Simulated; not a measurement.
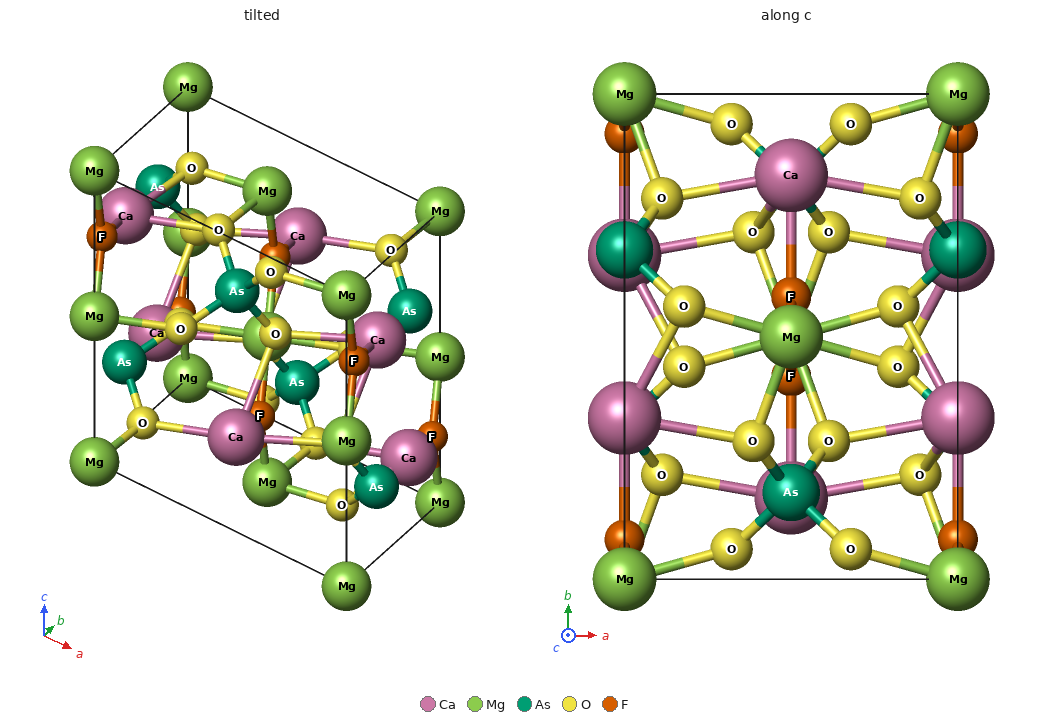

Shown here is a ball-and-stick view of the crystal, taken slightly off an axis and along the c axis. The conventional unit cell is drawn as a box.

CaMgAsO₄F, space group C2/c (No. 15), a = 6.698 Å, b = 8.944 Å, c = 7.065 Å, α = 90.00°, β = 113.43°, γ = 90.00°. Origin of the cell: a structure listed in the Materials Project. Earlier steps of the study may have refined or changed the cell and positions. It went into a calculation with the program.

This one geometry was computed with an electronic-structure code (DFT, plane waves, PAW) at five levels of theory: PBE with spin-orbit coupling, PBE0, r2SCAN, PBE and HSE06. It was relaxed beforehand with r2SCAN.

**Which level gives the highest pressure at this volume, and what does that say about its equilibrium volume?**

Highest: PBE with spin-orbit coupling (5.6 GPa) and PBE (5.6 GPa), which points to the largest equilibrium volume. Lowest, with the smallest volume: PBE0 (0.0 GPa), r2SCAN (0.0 GPa) and HSE06 (0.1 GPa). Levels within 0.5 GPa of each other can't be told apart.

**How does the band gap change with the level of theory?**

PBE: a gap of 4.44 eV, direct; PBE with spin-orbit coupling: a gap of 4.44 eV, direct; r2SCAN: a gap of 5.11 eV, direct; HSE06: a gap of 6.32 eV, direct; PBE0: a gap of 7.07 eV, direct.

**Collect the results in a table.**

| level | cutoff (eV) | k-mesh of the run's cell | gap (eV) | pressure (GPa) |
| --- | --- | --- | --- | --- |
| PBE with spin-orbit coupling | 420 | 6×6×4 | 4.44 | 5.6 |
| PBE0 | 420 | 4×4×2 | 7.07 | 0.0 |
| r2SCAN | 500 | 6×6×4 | 5.11 | 0.0 |
| PBE | 420 | 6×6×4 | 4.44 | 5.6 |
| HSE06 | 420 | 4×4×2 | 6.32 | 0.1 |

Gaps are taken on the k-mesh, the band path or extra points of each run.

Run times: 5 timed runs behind this (inputs of 16 atoms) needed 33 s to 2.4 min of wall time each (median 42 s), on one NVIDIA H100 GPU, with 2 threads of AMD EPYC 7R13 (Zen 3). Of these: PBE band structure, 36 s; r2SCAN single point, 42 s; PBE0 single point, 1.9 min; HSE06 single point, 2.4 min. This isn't a like-for-like benchmark. The hosts were shared, and the program was a development build.
